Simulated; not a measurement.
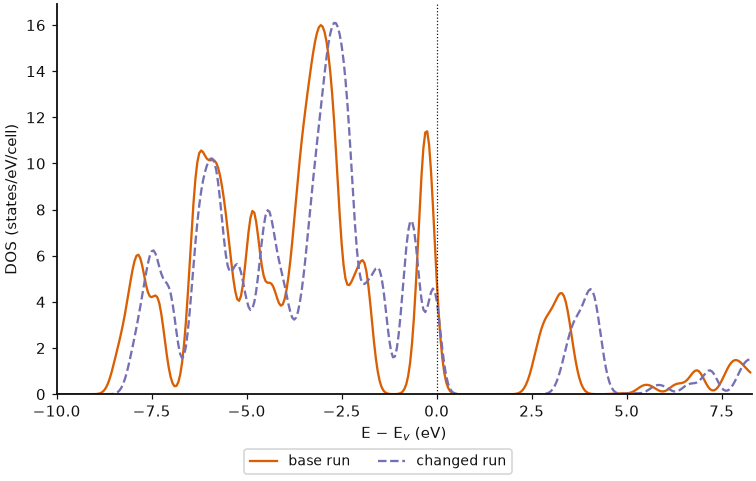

Densities of states of two runs on ZnPtF6, space group R-3 (No. 148), 8 atoms in the cell, each from its own valence-band top, built from the levels of each run's k mesh with Gaussians 0.4 eV wide, which blur the band edges.

Input of the base run:

```
crystal:
  lattice:
    - [2.477142, 4.290529, 0.0]
    - [-2.477142, 4.290529, 0.0]
    - [0.0, -2.860353, 4.582882]
  atoms:
    - { symbol: Pt, position: [0.0, 0.0, 0.0] }
    - { symbol: F, position: [0.234, 0.644, 0.745] }
    - { symbol: F, position: [0.867, 0.234, 0.745] }
    - { symbol: F, position: [0.644, 0.867, 0.745] }
    - { symbol: F, position: [0.766, 0.356, 0.255] }
    - { symbol: F, position: [0.133, 0.766, 0.255] }
    - { symbol: F, position: [0.356, 0.133, 0.255] }
    - { symbol: Zn, position: [0.5, 0.5, 0.5] }
  symmetry: { tolerance: 0.0003 }
kpoints:
  mp_grid: { grid: [5, 5, 5], shift: [0, 0, 0] }
magnetization:
  spin_polarized: false
scf:
  occupations: { method: fermi_dirac }
hamiltonian:
  pseudopotentials: { kind: paw }
  xc: pbe
basis:
  ecutwfc: 420
output:
  forces: true
  stress: true
  eigenvalues: true
```

Command:
```bash
dft run input.yaml --threads 1 --pin off --max-ram 2560MiB --backend cpu --events-out ev --progress --plain --runs-dir out
```

The second run changes hamiltonian.hubbard from the default to { sites: [{ species: Pt, l: d, u_eff: 3.0 }], double_counting: amf }, hamiltonian.pseudopotentials from { kind: paw } to { kind: paw_fr } and magnetization from { spin_polarized: false } to { noncollinear: true, spin_orbit: true }.

### What do the changes do to the electronic structure?

The base run has a gap of 2.51 eV on its mesh; the changed run has a gap of 3.29 eV on its mesh.

On the base run: The atoms aren't at rest in this cell (largest force 1.5 eV/Å), so the relaxed material can differ.

Run times: of two timed runs behind this (inputs of 8 atoms), the shorter took 5.5 s of wall time and the longer 81 s, on one thread of Intel Xeon Platinum 8259CL (Skylake/Cascade Lake). The hosts were shared, and the program was a development build.
